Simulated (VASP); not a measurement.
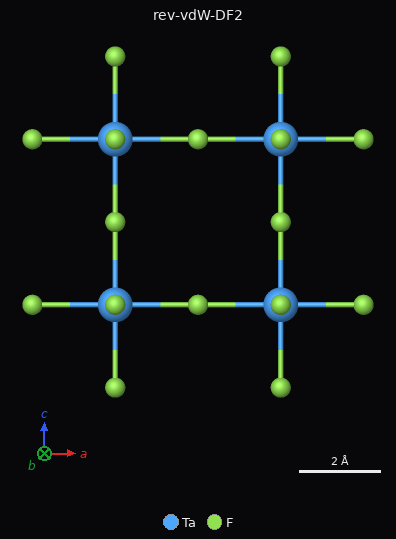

Solid TaF3 (set up in Pm-3m), relaxed (cell and atoms) with several functionals. The picture shows the result with rev-vdW-DF2. The picture is a ball-and-stick view of the cell of the calculation, seen along the b axis.

Computed with VASP 6.6.1: VASP PAW PBE potentials, recommended; VASP PAW LDA potentials, recommended (each functional with its own set). (plane-wave cutoff 600 eV; k-point mesh 5 × 5 × 5; occupations fermi-dirac; smearing width 0.05 eV; no spin polarisation)

| functional | volume (Å³/atom) | a (Å) |
| --- | --- | --- |
| rev-vdW-DF2 | 17.309 | 4.106 |
| vdW-DF-cx | 17.153 | 4.094 |
| RPBE | 18.006 | 4.161 |
| optB88-vdW | 17.415 | 4.115 |
| LDA | 16.443 | 4.037 |
| r2SCAN | 17.150 | 4.094 |
| revPBE | 17.898 | 4.152 |
| PBE | 17.541 | 4.125 |
| PBEsol | 16.937 | 4.077 |
| PW91 | ? | ? |
| BLYP | 18.055 | 4.164 |
| SCAN | 16.924 | 4.076 |

### Estimate the missing row from the others, and compare with the calculation.

With PW91 the volume falls between PBE (17.541) and revPBE (17.898). The calculation gives 17.552 Å³/atom (a = 4.125 Å). In order of volume: LDA < SCAN < PBEsol < r2SCAN ≈ vdW-DF-cx < rev-vdW-DF2 < optB88-vdW < PBE < PW91 < revPBE < RPBE < BLYP; the spread is 9.8 %.

Timing: 12 timed runs behind this (inputs of 4 atoms) took 17 s to 5.3 min of wall time each (median 58 s), on one MPI rank of AMD EPYC 9R45 (Zen 5). For example: LDA cell relaxation, 17 s; revPBE cell relaxation, 24 s; vdW-DF-cx cell relaxation, 1.7 min; r2SCAN cell relaxation, 5.3 min. Each time covers all that its run computed. The hosts were shared with other jobs.
